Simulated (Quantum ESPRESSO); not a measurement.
**A series of single points on Ga2AsP**

System: Ga2AsP (R3m, 4 atoms in the cell).
Method: Kohn-Sham DFT of a periodic cell, PBEsol, GBRV 1.5 PBEsol, no spin polarisation (Quantum ESPRESSO 7.5).

The 7 runs differ only in the geometry, by an even scaling of the cell at fixed fractional positions. The structure derives from a Materials Project entry.

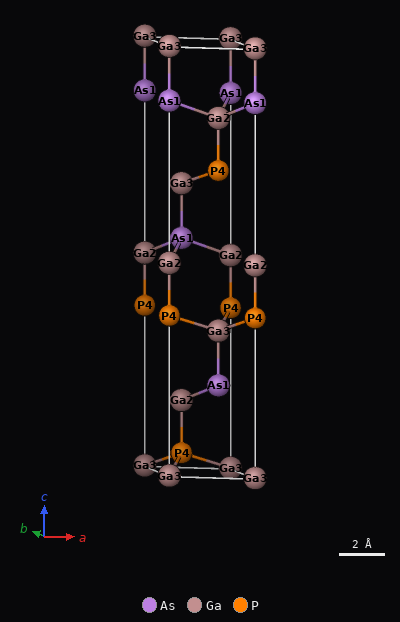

Figure 1. The structure of run 4 (ball-and-stick view of the cell 3 times as large as that of the calculation, set on its symmetry axes, seen slightly off an axis; atoms are numbered from 1 in the order of the input). An atom can appear more than once, as a periodic image.

**Input of run 4**
```
&CONTROL
  calculation = 'scf'
  prefix = 'pwscf'
  outdir = './tmp'
  pseudo_dir = './pseudo'
  tstress = .true.
  disk_io = 'nowf'
/
&SYSTEM
  ibrav = 0
  nat = 4
  ntyp = 3
  ecutwfc = 56
  ecutrho = 448
  nbnd = 33
  occupations = 'smearing'
  smearing = 'fd'
  degauss = 0.00367493
/
&ELECTRONS
  conv_thr = 8d-10
  electron_maxstep = 120
  mixing_beta = 0.5
/
ATOMIC_SPECIES
As    74.9216 as_pbesol_v1.uspp.F.UPF
Ga    69.7230 ga_pbesol_v1.4.uspp.F.UPF
P     30.9738 p_pbesol_v1.5.uspp.F.UPF
CELL_PARAMETERS angstrom
   1.9651094380    1.1345564630    6.4172648725
  -1.9651094380    1.1345564630    6.4172648725
   0.0000000000   -2.2691129260    6.4172648725
ATOMIC_POSITIONS crystal
As     0.8750665300    0.8750665300    0.8750665300
Ga     0.4975089600    0.4975089600    0.4975089600
Ga     0.0024443000    0.0024443000    0.0024443000
P      0.3749802200    0.3749802200    0.3749802200
K_POINTS automatic
8 8 8 0 0 0
```

Command:
```bash
OMP_NUM_THREADS=1 mpirun -n 2 pw.x -nk 2 -in pw.in > pw.out
```

Run 6 differs from it as follows:
```diff
-   1.9651094380    1.1345564630    6.4172648725
-  -1.9651094380    1.1345564630    6.4172648725
-   0.0000000000   -2.2691129260    6.4172648725
+   1.9909691066    1.1494865497    6.5017122524
+  -1.9909691066    1.1494865497    6.5017122524
+   0.0000000000   -2.2989730993    6.5017122524
```

**Results, with one run withheld**

| run | volume per atom (Å³) | free energy per atom, from the lowest run given (meV) | pressure (GPa) | gap on the mesh (eV) |
| --- | --- | --- | --- | --- |
| 1 | 20.174 | 18.77 | 5.12 | 1.20 |
| 2 | 20.603 | 7.61 | 3.14 | 1.17 |
| 3 | 21.032 | 1.53 | 1.33 | 1.06 |
| 4 | 21.461 | 0.00 | −0.28 | 0.93 |
| 5 | 21.890 | 2.53 | −1.71 | 0.79 |
| 6 | 22.320 | ? | ? | ? |
| 7 | 22.749 | 18.08 | −4.13 | 0.51 |

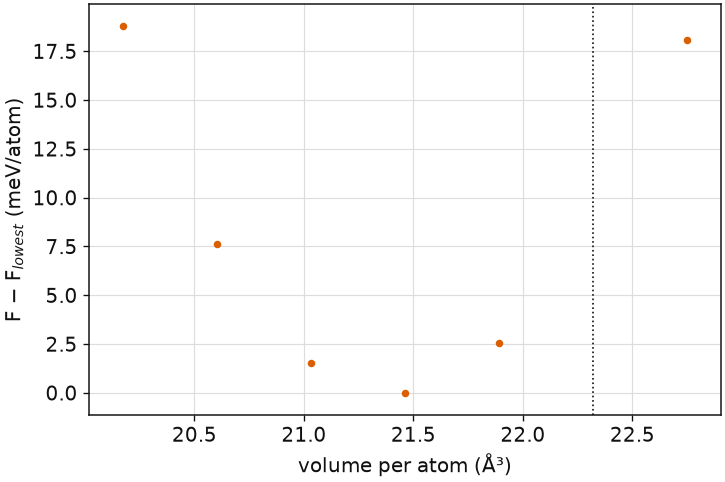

Figure 2. Free energy per atom of the runs given; the dotted line marks run 6.

Fit the runs given and predict run 6.

A cubic polynomial in V^(−2/3) (the Birch–Murnaghan form), fitted to the 6 runs given, misses them by under 0.01 meV per atom. With x = V^(−2/3) − 0.13018 Å⁻², it reads F = 0.099088 + 614.2 x + 6.8704e+05 x² + 1.7286e+06 x³ (meV per atom). At run 6 it gives 8.69 meV per atom, and the run itself gives 8.68. The slope of the fit gives a pressure −dF/dV of −2.93 GPa there, and the run prints −2.99 GPa. The two needn't agree exactly: the fit is approximate, and the printed stress is taken on a finite basis. The fit has its minimum at 21.401 Å³ per atom, where V d²F/dV² gives 76.7 GPa. Cell shape and fractional positions are held, so this is the stiffness under even scaling; the relaxed bulk modulus wasn't computed. The gap on the mesh goes, without turning, from 1.20 eV in run 1 to 0.51 eV in run 7; run 6 has 0.65 eV. These are gaps of this functional on this mesh, which can miss the band edges; they aren't the measured gap.

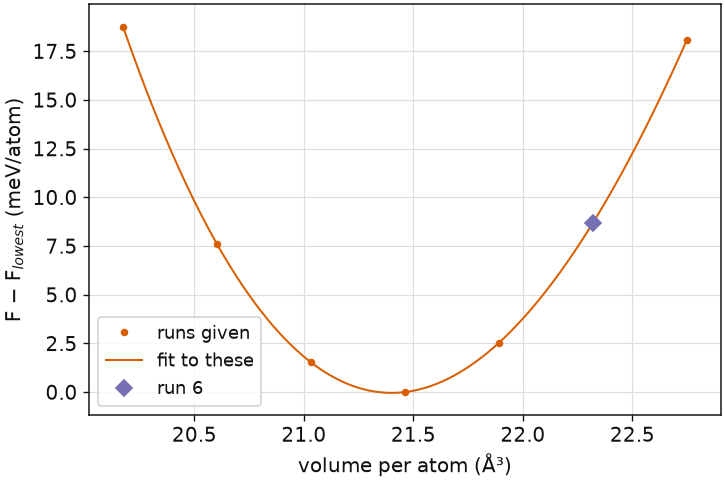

Figure 3. The fit and the withheld run.

**Some lines of the output (run 6)**
```
[...]
     total energy              =    -885.53795065 Ry
     total energy              =    -885.52964117 Ry
     total energy              =    -885.54895503 Ry
     total energy              =    -885.54921040 Ry
     total energy              =    -885.54932290 Ry
     total energy              =    -885.54932238 Ry
     total energy              =    -885.54932426 Ry
     total energy              =    -885.54932432 Ry
     total energy              =    -885.54932440 Ry
     the Fermi energy is     7.2946 ev
!    total energy              =    -885.54932440 Ry
     The total energy is F=E-TS. E is the sum of the following terms:
     Computing stress (Cartesian axis) and pressure
          total   stress  (Ry/bohr**3)                   (kbar)     P=      -29.86
```

Timing: 7 timed runs behind this (PBEsol single point; inputs of 4 atoms) took 2.7 to 3.3 min of wall time each (median 3.2 min), on 2 MPI ranks of Intel Xeon 6975P-C (Granite Rapids). The hosts were shared with other jobs, which can slow a run.
